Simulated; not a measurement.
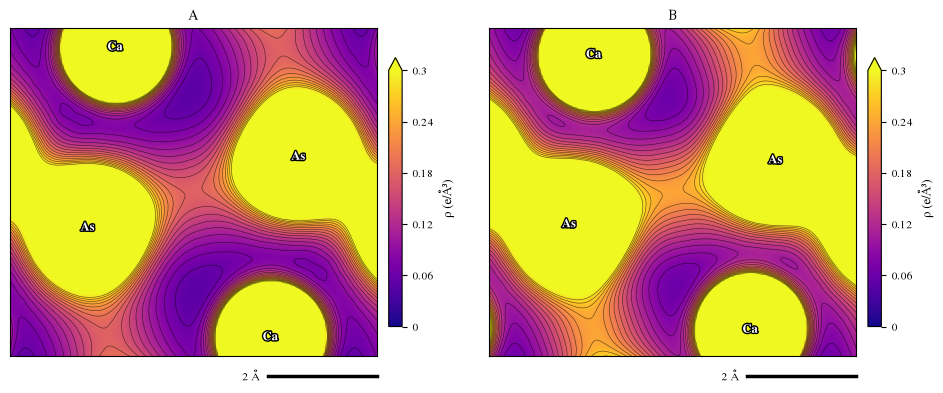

CaAs$_{2}$Pd$_{2}$. The valence electron density of two cells that differ in size and shape, on the (11̄0) plane of each (indices in the axes of the calculation cell), at one length scale and on one colour scale; one has 17.2 and the other 20.1 Å³ an atom.

Space group I4/mmm; a structure from a database of computed crystals, not necessarily the ambient phase.

These are results of DFT r2SCAN, scalar-relativistic, plane waves, PAW, not measurements.

In a PAW calculation such maps are meaningful between the atoms, not at the nuclei.

Which is the denser cell? Describe the effect of the change.

Answer. Panel B is the smaller cell, by 14 % in volume. From the larger cell to the smaller, Ca–As goes from 3.36 to 3.15 Å, and the density at its midpoint from 0.1 to 0.13 e/Å³; the pressure goes from −4.9 to 11 GPa.

Of two timed runs behind this (r2SCAN fixed-volume relaxation; inputs of 5 atoms), the shorter took 94 s of wall time and the longer 2 min, on 2 threads of virtual AMD Turin (Zen 5). The hosts were shared, and the program was a development build.
